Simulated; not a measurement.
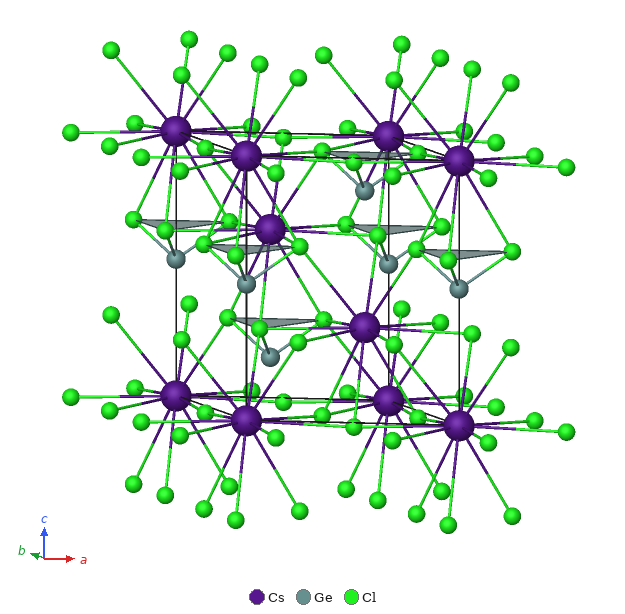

Shown here is a polyhedral view of the crystal, taken slightly off an axis. One conventional unit cell is framed, with atoms on its boundary repeated. Some neighbours outside the box are added.

CsGeCl$_{3}$, space group R3m (No. 160), a = 7.715 Å, b = 7.715 Å, c = 9.498 Å, α = 90.00°, β = 90.00°, γ = 120.00°. Source of the structure: a structure listed in the Materials Project. Earlier steps of the study, as a rule a relaxation of our own, may have changed the cell and positions, so they can lie some per cent off the listed ones. An electronic-structure calculation with the program was run on it.

This one geometry was computed with an electronic-structure code (DFT, plane waves, PAW) at six levels of theory: HSE06, LDA, PBE with spin-orbit coupling, PBE0, PBE and r2SCAN. It was relaxed beforehand with r2SCAN.

> Which level gives the highest pressure at this volume, and what does that say about its equilibrium volume?

Highest: PBE with spin-orbit coupling (1.0 GPa) and PBE (1.0 GPa), which points to the largest equilibrium volume. Lowest, with the smallest volume: LDA (-2.0 GPa). Levels within 0.5 GPa of each other can't be told apart.

> How does the band gap change with the level of theory?

LDA: a gap of 1.99 eV, direct; PBE with spin-orbit coupling: a gap of 2.04 eV, direct; PBE: a gap of 2.13 eV, direct; r2SCAN: a gap of 2.43 eV, direct; HSE06: a gap of 2.88 eV, direct; PBE0: a gap of 3.56 eV, direct.

> Collect the results in a table.

| level | cutoff (eV) | k-mesh of the run's cell | gap (eV) | pressure (GPa) |
| --- | --- | --- | --- | --- |
| HSE06 | 420 | 4×4×4 | 2.88 | 0.4 |
| LDA | 420 | 6×6×6 | 1.99 | -2.0 |
| PBE with spin-orbit coupling | 420 | 6×6×6 | 2.04 | 1.0 |
| PBE0 | 420 | 4×4×4 | 3.56 | 0.4 |
| PBE | 420 | 6×6×6 | 2.13 | 1.0 |
| r2SCAN | 500 | 6×6×6 | 2.43 | 0.0 |

Gaps are taken on the k-mesh, the band path or extra points of each run.

Run times: 6 timed runs behind this (inputs of 5 atoms) took 5.3 s to 1.9 min of wall time each (median 26 s), on 4 threads of Arm Neoverse V1. Of these: LDA single point, 5.3 s; PBE band structure, 9.3 s; r2SCAN single point, 11 s; PBE0 single point, 1.9 min; HSE06 single point, 1.9 min. Launch command: `dft run input.yaml --threads 4 --pin off --max-ram 5529MiB --backend cpu --events-out ev --progress --plain --runs-dir out`. Each time covers all that its run computed. The hosts were shared with other jobs. The program was a development build.
